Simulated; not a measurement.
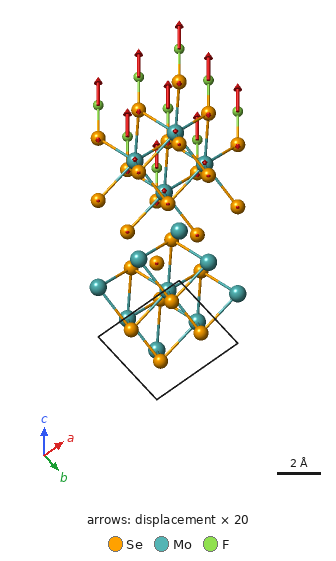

A constrained relaxation of a slab of composition Mo$_{2}$Se$_{4}$F (cut from the R3m phase). The starting structure is drawn; red arrows show the displacements, 20 times their true length.

A ball-and-stick model of the 2 × 2 repeat of the cell, outlined in the plane, without the vacuum, seen from a free direction.

Case: F put at a top Se site. The slab is the (0 0 1) face of MoSe2 with F on it. 3 atoms are held fixed.

Computed with DFT PBE+D3(BJ), scalar-relativistic, plane waves, PAW. (plane-wave cutoff 420 eV; k-point mesh 9 × 9 × 1; occupations gaussian; smearing width 0.05 eV; collinear spin; dipole correction; atoms relaxed in a fixed cell; force threshold 0.03 eV/Å; at most 70 steps)

### Atoms of which element are displaced furthest, and by how much?

Fluorine: up to 0.076 Å, against 0.013 Å for selenium.

### What did the optimiser do to the structure, and how much energy did it gain?

Over 4 accepted moves (5 points after the start) the energy falls by 75.9 meV per cell of the calculation. Largest force component left free by the constraints: 1.9 eV/Å at the start, 0.0027 eV/Å at the end. 1 step only repeated the SCF at the same geometry. The largest move is that of the F atom, 0.076 Å along the normal (+c). Largest moves by element: F 0.076 Å, Se 0.013 Å, Mo 0.012 Å. The lattice vectors keep their values. Some distances before and after: F–Se 1.780 → 1.869 Å, Mo–Se 2.529 → 2.513 Å, Mo–Se 2.527 → 2.539 Å. The program noted that the starting moments weren't kept. The run took 2 min on 2 threads of Intel(R) Xeon(R) 6975P-C (Granite Rapids) (shared host), peak memory 0.77 GiB.

Limits of the set-up: the periodic images lie only 3.3 Å apart, so the values are limited by the cell's size.
